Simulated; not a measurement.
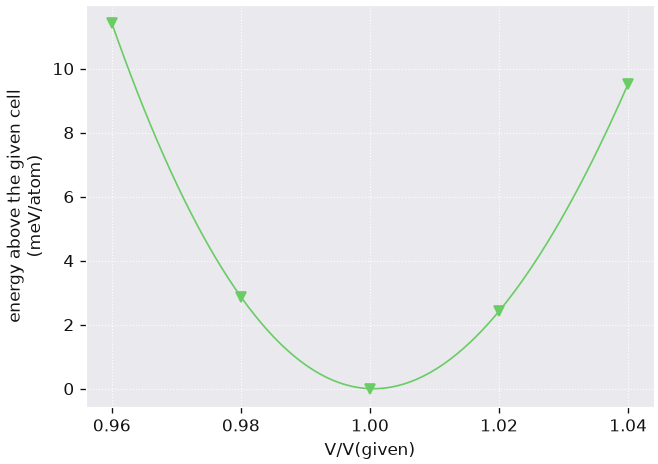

Plotted: energy above the given cell against V/V(given).

Computed with an electronic-structure code: plane-wave density functional theory, PAW datasets, Gaussian smearing 0.05 eV: equation of state, the given zero-pressure cell scaled in volume with shape and atoms relaxed (as far as symmetry leaves them free). Level: revPBE, no spin polarisation. The state reached is without moments.

For which of these solids was it computed?
A. TaC, Fm-3m (No. 225), 11.3 Å³/atom
B. AlN, Fm-3m (No. 225), 8.5 Å³/atom
C. GaAs, F-43m (No. 216), 24.2 Å³/atom

Answer. B, AlN: energy above the given cell from 0.00 meV/atom to 11.42 meV/atom. The others give: TaC, energy above the given cell from 0.00 meV/atom to 19.27 meV/atom; GaAs, energy above the given cell from 0.00 meV/atom to 7.48 meV/atom.

For GaAs, limits of the calculation: a gap on the mesh alone may be smaller or close between its points.

For TaC, limits of the calculation: no spin-orbit coupling, which matters for these elements.

Time and hardware: 15 of the runs behind this (revPBE single point; inputs of 2 atoms) took 0.27 to 1.3 s of wall time each (median 0.55 s), on 4 threads of Arm Neoverse V1 or Arm Neoverse V2. The hosts were shared, so the times are rough. The program was a development build.
